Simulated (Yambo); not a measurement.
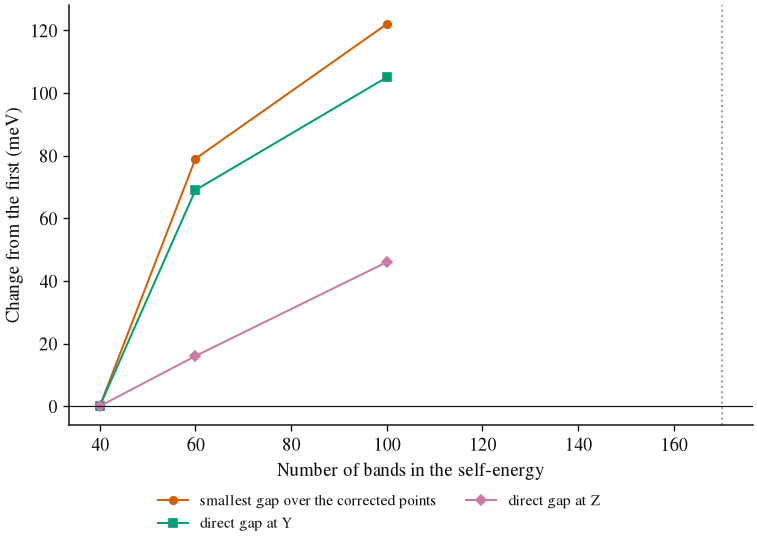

G0W0 gaps of PbS, space group Cmcm (No. 63), 4 atoms in the primitive cell (a = 6.34 Å, b = 6.34 Å, c = 4.28 Å, α = 90.00°, β = 90.00°, γ = 141.71°) as the number of bands in the self-energy is raised, all else fixed. In reduced coordinates of the cell that was run, Y is (−0.5, 0.5, 0) and Z is (0, 0, 0.5). Method: PBEsol, PseudoDojo 0.4.1 SR PBEsol standard, no spin polarisation, no spin-orbit coupling, 4×4×4 k mesh, 762 eV cutoff, fixed occupations (Yambo 5.3.0).

| number of bands in the self-energy | smallest gap over the corrected points (eV) | direct gap at Y (eV) | direct gap at Z (eV) |
| --- | --- | --- | --- |
| 40 | 1.256 | 1.702 | 2.116 |
| 60 | 1.335 | 1.771 | 2.132 |
| 100 | 1.378 | 1.807 | 2.162 |

Q: Estimate the values at 170 (dotted line), and the limit.

A: Lines in 1/N (N being the number of bands in the self-energy) through the last three points give 1.416 eV for the smallest gap over the corrected points, 1.840 eV for the direct gap at Y and 2.171 eV for the direct gap at Z. The run gives 1.420, 1.843 and 2.187 eV. The same form through the last three runs, this one included, points to 1.46, 1.88 and 2.22 eV in the limit of this setting.

The potentials hold a filled d shell without the s and p states of that shell, which can shift GW gaps by tenths of an eV, either way. Spin-orbit coupling is left out, which matters for Pb. The usual form of PbS is rocksalt. The settings that aren't varied aren't converged either.

Timing: 4 timed runs behind this (inputs of 4 atoms) took 35 s to 17 min of wall time each, on one thread of AMD EPYC 9R45 (Zen 5). The hosts were shared with other jobs, which can slow a run. The ground-state runs before Yambo's aren't counted.
